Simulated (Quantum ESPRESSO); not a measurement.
## V: band-structure run (part 2 of 2)

Continued. System: V (1 atom in the cell). Method: Kohn-Sham DFT of a periodic cell, PBEsol, DFT+U, unnamed-code NC SR PBE, spin-polarised (Quantum ESPRESSO 7.5); cutoff 680.28 eV, 7×7×7 k-mesh, fermi-dirac of 0.1 eV, collinear spins. The structure derives from an entry of the Crystallography Open Database. The settings are looser than a standard set-up, so the numbers are not reference values.

The program's output, continued:
```
     =================== HUBBARD OCCUPATIONS ===================
     ------------------------ ATOM    1 ------------------------
     Tr[ns(  1)] (up, down, total) =   3.42787  0.48006  3.90793
     Atomic magnetic moment for atom   1 =   2.94780
     SPIN  1
     eigenvalues:
       0.305  0.305  0.938  0.940  0.940
     eigenvectors (columns):
      -0.876 -0.482 -0.000  0.001  0.002
      -0.002  0.001  0.577  0.391 -0.717
      -0.000 -0.002  0.577 -0.816  0.020
      -0.482  0.876  0.000 -0.002  0.001
      -0.002 -0.001 -0.577 -0.426 -0.697
     occupation matrix ns (before diag.):
       0.305 -0.001 -0.001 -0.000 -0.001
      -0.001  0.939 -0.000 -0.001  0.000
      -0.001 -0.000  0.939  0.001  0.000
      -0.000 -0.001  0.001  0.305 -0.000
      -0.001  0.000  0.000 -0.000  0.939
     SPIN  2
     eigenvalues:
       0.030  0.031  0.031  0.195  0.195
     eigenvectors (columns):
      -0.000 -0.015  0.005  0.482 -0.876
       0.577  0.595  0.559 -0.007 -0.011
       0.577  0.187 -0.795  0.013 -0.000
       0.000 -0.005 -0.015 -0.876 -0.482
      -0.577  0.782 -0.235  0.006 -0.011
     occupation matrix ns (before diag.):
       0.195  0.001  0.001  0.000  0.002
       0.001  0.030 -0.000  0.002  0.000
       0.001 -0.000  0.030 -0.002  0.000
       0.000  0.002 -0.002  0.195  0.000
       0.002  0.000  0.000  0.000  0.030

     Number of occupied Hubbard levels =    3.9079

     Number of k-points >= 100: set verbosity='high' to print the bands.

     the Fermi energy is    18.0411 ev

!    total energy              =    -152.75596473 Ry
     estimated scf accuracy    <          1.5E-10 Ry
     smearing contrib. (-TS)   =      -0.00021221 Ry
     internal energy E=F+TS    =    -152.75575252 Ry

     The total energy is F=E-TS. E is the sum of the following terms:
     one-electron contribution =     -44.45219954 Ry
     hartree contribution      =      29.49974709 Ry
     xc contribution           =     -29.83623750 Ry
     ewald contribution        =    -108.18695644 Ry
     Hubbard energy            =       0.21989387 Ry

     total magnetization       =     3.00 Bohr mag/cell
     absolute magnetization    =     3.00 Bohr mag/cell

     convergence has been achieved in  14 iterations

     Forces acting on atoms (cartesian axes, Ry/au):

     atom    1 type  1   force =     0.00000000    0.00000000    0.00000000

     Total force =     0.000000     Total SCF correction =     0.000000

     Computing stress (Cartesian axis) and pressure

          total   stress  (Ry/bohr**3)                   (kbar)     P=     -269.66
  -0.00183314  -0.00000267  -0.00000267         -269.66       -0.39       -0.39
  -0.00000267  -0.00183314  -0.00000267           -0.39     -269.66       -0.39
  -0.00000267  -0.00000267  -0.00183314           -0.39       -0.39     -269.66

=------------------------------------------------------------------------------=
   JOB DONE.
=------------------------------------------------------------------------------=
```

File pp_density.out:
```
This program is part of the open-source Quantum ESPRESSO suite
     for quantum simulation of materials; please cite
         "P. Giannozzi et al., J. Phys.:Condens. Matter 21 395502 (2009);
         "P. Giannozzi et al., J. Phys.:Condens. Matter 29 465901 (2017);
         "P. Giannozzi et al., J. Chem. Phys. 152 154105 (2020);
          URL
     in publications or presentations arising from this work. More details at

     ./tmp/pwscf.save/

     IMPORTANT: XC functional enforced from input :
     Exchange-correlation= PBESOL
                           (   1   4  10   8   0   0   0)
     Any further DFT definition will be discarded
     Please, verify this is what you really want

     G-vector sticks info
     --------------------
     sticks:   dense  smooth     PW     G-vecs:    dense   smooth      PW
     Sum         361     361    121                 4477     4381     893

     Using Slab Decomposition

     Check: negative core charge=   -0.000047

     Calling punch_plot, plot_num =   0
     Writing data to file  density.dat
     Reading data from file  density.dat

     Writing data to be plotted to file density.cube
     Plot Type: 3D                     Output format: Gaussian cube

=------------------------------------------------------------------------------=
   JOB DONE.
=------------------------------------------------------------------------------=
```

File pp_spin.out:
```
This program is part of the open-source Quantum ESPRESSO suite
     for quantum simulation of materials; please cite
         "P. Giannozzi et al., J. Phys.:Condens. Matter 21 395502 (2009);
         "P. Giannozzi et al., J. Phys.:Condens. Matter 29 465901 (2017);
         "P. Giannozzi et al., J. Chem. Phys. 152 154105 (2020);
          URL
     in publications or presentations arising from this work. More details at

     ./tmp/pwscf.save/

     IMPORTANT: XC functional enforced from input :
     Exchange-correlation= PBESOL
                           (   1   4  10   8   0   0   0)
     Any further DFT definition will be discarded
     Please, verify this is what you really want

     G-vector sticks info
     --------------------
     sticks:   dense  smooth     PW     G-vecs:    dense   smooth      PW
     Sum         361     361    121                 4477     4381     893

     Using Slab Decomposition

     Check: negative core charge=   -0.000047

     Calling punch_plot, plot_num =   6
     Writing data to file  spin.dat
     Reading data from file  spin.dat

     Writing data to be plotted to file spin.cube
     Plot Type: 3D                     Output format: Gaussian cube

=------------------------------------------------------------------------------=
   JOB DONE.
=------------------------------------------------------------------------------=
```

File pp_elf.out:
```
This program is part of the open-source Quantum ESPRESSO suite
     for quantum simulation of materials; please cite
         "P. Giannozzi et al., J. Phys.:Condens. Matter 21 395502 (2009);
         "P. Giannozzi et al., J. Phys.:Condens. Matter 29 465901 (2017);
         "P. Giannozzi et al., J. Chem. Phys. 152 154105 (2020);
          URL
     in publications or presentations arising from this work. More details at

     ./tmp/pwscf.save/

     IMPORTANT: XC functional enforced from input :
     Exchange-correlation= PBESOL
                           (   1   4  10   8   0   0   0)
     Any further DFT definition will be discarded
     Please, verify this is what you really want

     G-vector sticks info
     --------------------
     sticks:   dense  smooth     PW     G-vecs:    dense   smooth      PW
     Sum         361     361    121                 4477     4381     893

     Using Slab Decomposition

     Check: negative core charge=   -0.000047

     Calling punch_plot, plot_num =   8
     Message from routine do_elf_kin:
     elf/kin + US not fully implemented
     Writing data to file  elf.dat
     Reading data from file  elf.dat

     Writing data to be plotted to file elf.cube
     Plot Type: 3D                     Output format: Gaussian cube

=------------------------------------------------------------------------------=
   JOB DONE.
=------------------------------------------------------------------------------=
```

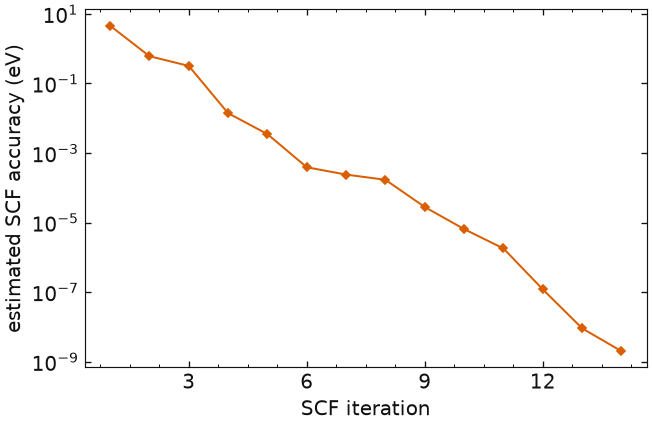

Convergence of the self-consistent field: estimated SCF accuracy against the iteration. The field takes 14 iterations in all.

This output came from the following input.

The input:
```
&CONTROL
  calculation = 'scf'
  prefix = 'pwscf'
  outdir = './tmp'
  pseudo_dir = './pseudo'
  tprnfor = .true.
  tstress = .true.
  disk_io = 'low'
/
&SYSTEM
  ibrav = 0
  nat = 1
  ntyp = 1
  ecutwfc = 50
  ecutrho = 202
  nbnd = 15
  input_dft = 'pbesol'
  occupations = 'smearing'
  smearing = 'fd'
  degauss = 0.00734986
  nspin = 2
  starting_magnetization(1) = 0.1538
  starting_ns_eigenvalue(1,1,1) = 1
  starting_ns_eigenvalue(2,1,1) = 1
  starting_ns_eigenvalue(3,1,1) = 1
  starting_ns_eigenvalue(4,1,1) = 0
  starting_ns_eigenvalue(5,1,1) = 0
  starting_ns_eigenvalue(1,2,1) = 0
  starting_ns_eigenvalue(2,2,1) = 0
  starting_ns_eigenvalue(3,2,1) = 0
  starting_ns_eigenvalue(4,2,1) = 0
  starting_ns_eigenvalue(5,2,1) = 0
  nosym = .true.
/
&ELECTRONS
  conv_thr = 2d-10
  electron_maxstep = 120
  mixing_beta = 0.3
  diago_david_ndim = 3
/
ATOMIC_SPECIES
V     50.9415 V.upf
CELL_PARAMETERS angstrom
   0.0000000000    1.8950000000    1.8950000000
   1.8950000000    0.0000000000    1.8950000000
   1.8950000000    1.8950000000    0.0000000000
ATOMIC_POSITIONS crystal
V      0.0000000000    0.0000000000    0.0000000000
K_POINTS automatic
7 7 7 1 1 1
HUBBARD {ortho-atomic}
U V-3d 6.0
```

File pp_density.in:
```
&INPUTPP
  prefix = 'pwscf'
  outdir = './tmp'
  filplot = 'density.dat'
  plot_num = 0
/
&PLOT
  nfile = 1
  filepp(1) = 'density.dat'
  iflag = 3
  output_format = 6
  fileout = 'density.cube'
/
```

File pp_potential.in:
```
&INPUTPP
  prefix = 'pwscf'
  outdir = './tmp'
  filplot = 'potential.dat'
  plot_num = 11
/
&PLOT
  nfile = 1
  filepp(1) = 'potential.dat'
  iflag = 3
  output_format = 6
  fileout = 'potential.cube'
/
```

File pp_spin.in:
```
&INPUTPP
  prefix = 'pwscf'
  outdir = './tmp'
  filplot = 'spin.dat'
  plot_num = 6
/
&PLOT
  nfile = 1
  filepp(1) = 'spin.dat'
  iflag = 3
  output_format = 6
  fileout = 'spin.cube'
/
```

File pp_elf.in:
```
&INPUTPP
  prefix = 'pwscf'
  outdir = './tmp'
  filplot = 'elf.dat'
  plot_num = 8
/
&PLOT
  nfile = 1
  filepp(1) = 'elf.dat'
  iflag = 3
  output_format = 6
  fileout = 'elf.cube'
/
```

File bands.in:
```
&CONTROL
  calculation = 'bands'
  prefix = 'pwscf'
  outdir = './tmp'
  pseudo_dir = './pseudo'
  disk_io = 'low'
  verbosity = 'high'
/
&SYSTEM
  ibrav = 0
  nat = 1
  ntyp = 1
  ecutwfc = 50
  ecutrho = 202
  nbnd = 15
  input_dft = 'pbesol'
  occupations = 'smearing'
  smearing = 'fd'
  degauss = 0.00734986
  nspin = 2
  starting_magnetization(1) = 0.1538
  starting_ns_eigenvalue(1,1,1) = 1
  starting_ns_eigenvalue(2,1,1) = 1
  starting_ns_eigenvalue(3,1,1) = 1
  starting_ns_eigenvalue(4,1,1) = 0
  starting_ns_eigenvalue(5,1,1) = 0
  starting_ns_eigenvalue(1,2,1) = 0
  starting_ns_eigenvalue(2,2,1) = 0
  starting_ns_eigenvalue(3,2,1) = 0
  starting_ns_eigenvalue(4,2,1) = 0
  starting_ns_eigenvalue(5,2,1) = 0
  nosym = .true.
/
&ELECTRONS
  conv_thr = 1d-08
  electron_maxstep = 120
  mixing_beta = 0.3
  diago_david_ndim = 3
  diago_full_acc = .true.
/
ATOMIC_SPECIES
V     50.9415 V.upf
CELL_PARAMETERS angstrom
   0.0000000000    1.8950000000    1.8950000000
   1.8950000000    0.0000000000    1.8950000000
   1.8950000000    1.8950000000    0.0000000000
ATOMIC_POSITIONS crystal
V      0.0000000000    0.0000000000    0.0000000000
K_POINTS crystal
60
 0.0000000000  0.0000000000  0.0000000000 1
 0.0625000000  0.0000000000  0.0625000000 1
 0.1250000000  0.0000000000  0.1250000000 1
 0.1875000000  0.0000000000  0.1875000000 1
 0.2500000000  0.0000000000  0.2500000000 1
 0.3125000000  0.0000000000  0.3125000000 1
 0.3750000000  0.0000000000  0.3750000000 1
 0.4375000000  0.0000000000  0.4375000000 1
 0.5000000000  0.0000000000  0.5000000000 1
 0.5000000000  0.0625000000  0.5625000000 1
 0.5000000000  0.1250000000  0.6250000000 1
 0.5000000000  0.1875000000  0.6875000000 1
 0.5000000000  0.2500000000  0.7500000000 1
 0.4375000000  0.3125000000  0.7500000000 1
 0.3750000000  0.3750000000  0.7500000000 1
 0.3375000000  0.3375000000  0.6750000000 1
 0.3000000000  0.3000000000  0.6000000000 1
 0.2625000000  0.2625000000  0.5250000000 1
 0.2250000000  0.2250000000  0.4500000000 1
 0.1875000000  0.1875000000  0.3750000000 1
 0.1500000000  0.1500000000  0.3000000000 1
 0.1125000000  0.1125000000  0.2250000000 1
 0.0750000000  0.0750000000  0.1500000000 1
 0.0375000000  0.0375000000  0.0750000000 1
 0.0000000000  0.0000000000  0.0000000000 1
 0.0625000000  0.0625000000  0.0625000000 1
 0.1250000000  0.1250000000  0.1250000000 1
 0.1875000000  0.1875000000  0.1875000000 1
 0.2500000000  0.2500000000  0.2500000000 1
 0.3125000000  0.3125000000  0.3125000000 1
 0.3750000000  0.3750000000  0.3750000000 1
 0.4375000000  0.4375000000  0.4375000000 1
 0.5000000000  0.5000000000  0.5000000000 1
 0.5250000000  0.4500000000  0.5250000000 1
 0.5500000000  0.4000000000  0.5500000000 1
 0.5750000000  0.3500000000  0.5750000000 1
 0.6000000000  0.3000000000  0.6000000000 1
 0.6250000000  0.2500000000  0.6250000000 1
 0.5833333333  0.2500000000  0.6666666667 1
 0.5416666667  0.2500000000  0.7083333333 1
 0.5000000000  0.2500000000  0.7500000000 1
 0.5000000000  0.2857142857  0.7142857143 1
 0.5000000000  0.3214285714  0.6785714286 1
 0.5000000000  0.3571428571  0.6428571429 1
 0.5000000000  0.3928571429  0.6071428571 1
 0.5000000000  0.4285714286  0.5714285714 1
 0.5000000000  0.4642857143  0.5357142857 1
 0.5000000000  0.5000000000  0.5000000000 1
 0.4821428571  0.4821428571  0.5357142857 1
 0.4642857143  0.4642857143  0.5714285714 1
 0.4464285714  0.4464285714  0.6071428571 1
 0.4285714286  0.4285714286  0.6428571429 1
 0.4107142857  0.4107142857  0.6785714286 1
 0.3928571429  0.3928571429  0.7142857143 1
 0.3750000000  0.3750000000  0.7500000000 1
 0.6250000000  0.2500000000  0.6250000000 1
 0.5937500000  0.1875000000  0.5937500000 1
 0.5625000000  0.1250000000  0.5625000000 1
 0.5312500000  0.0625000000  0.5312500000 1
 0.5000000000  0.0000000000  0.5000000000 1
HUBBARD {ortho-atomic}
U V-3d 6.0
```

Run as:
```bash
OMP_NUM_THREADS=1 pw.x -in pw.in > pw.out
OMP_NUM_THREADS=1 pp.x -in pp_density.in > pp_density.out
OMP_NUM_THREADS=1 pp.x -in pp_potential.in > pp_potential.out
OMP_NUM_THREADS=1 pp.x -in pp_spin.in > pp_spin.out
OMP_NUM_THREADS=1 pp.x -in pp_elf.in > pp_elf.out
OMP_NUM_THREADS=1 pw.x -in bands.in > bands.out
```

Summary:

- outcome: converged
- space group (tolerance 0.01 Å): Fm-3m (225)
- electrons treated: 13
- free energy: −2078.3508 eV
- Fermi energy: 18.041 eV
- gap on the k-point mesh: 0.40 eV
- net moment of the cell: 3.00 μB
- integrated absolute moment: 3.00 μB
- pressure: −26.97 GPa
- largest force (length of the vector): under 0.001 eV/Å
- hardware: 1 thread of Intel Xeon (Granite Rapids), 64 GiB of memory available, shared host
- wall time: 41 s
- peak memory: 0.1 GiB

Remarks:

Settings noted for this run: diago_david_ndim set to 3; ecut_scale set to 0.6; kshift set to [1, 1, 1]. The settings depart from the standard set-up of this series, which can bear on the numbers. Also noted for this run: potentials made for another functional; elf/kin + US not fully implemented. Points of doubt noted for this run: potentials made for another functional.
